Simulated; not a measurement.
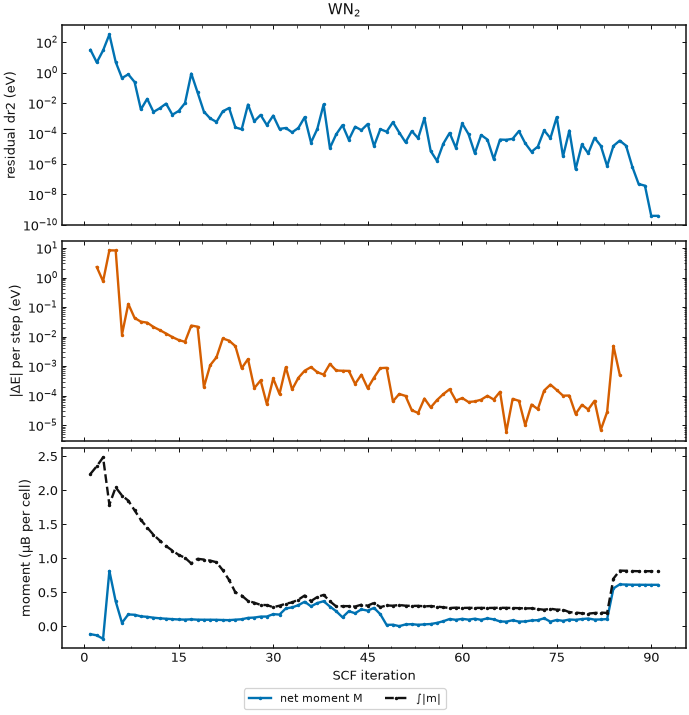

The plot shows the SCF iterations of a calculation: density residual dr2, step-to-step change of the Harris–Foulkes energy, magnetic moments. Energy differences below 3 × 10⁻⁶ eV aren't drawn. dr2 is the charge part; the magnetisation has a residual of its own.

WN2 (R-3m, 6 atoms in the cell); the program, DFT, PBE+U, PAW, plane waves, scalar-relativistic; cutoff 420 eV, 6×6×6 k-mesh, Fermi–Dirac smearing of 0.05 eV, collinear spins, U = 1.3 eV on W d.

### Did the calculation converge?

It converged, after 91 iterations. Up to iteration 83 density mixing fails to converge: the residual wanders between about 5 × 10⁻⁷ and 1.2 × 10⁻³ over the last 15 steps, with no lasting fall. After iteration 83 the program gave up density mixing and went on by direct minimisation of the free energy, which closed the SCF. The program keeps the magnetisation out of the quasi-Newton mixer until iteration 16 and then restarts the mixer with it.

### Read the residual at the first and at the last step drawn.

It starts near 30 and ends near 4 × 10⁻¹⁰ eV.

### What happens to the magnetisation?

The net moment goes from −0.1 to 0.6 μB per cell. ∫|m| ends at 0.8 μB.

The run behind this (6 atoms in its input) took 13 min of wall time on 2 threads of Arm Neoverse N1, with a peak memory of 1.5 GiB. Command: `dft run input.yaml --threads 2 --pin off --max-ram 5120MiB --backend cpu --events-out ev --progress --plain --runs-dir out`. The host was shared, so the time is rough. The program was a development build.
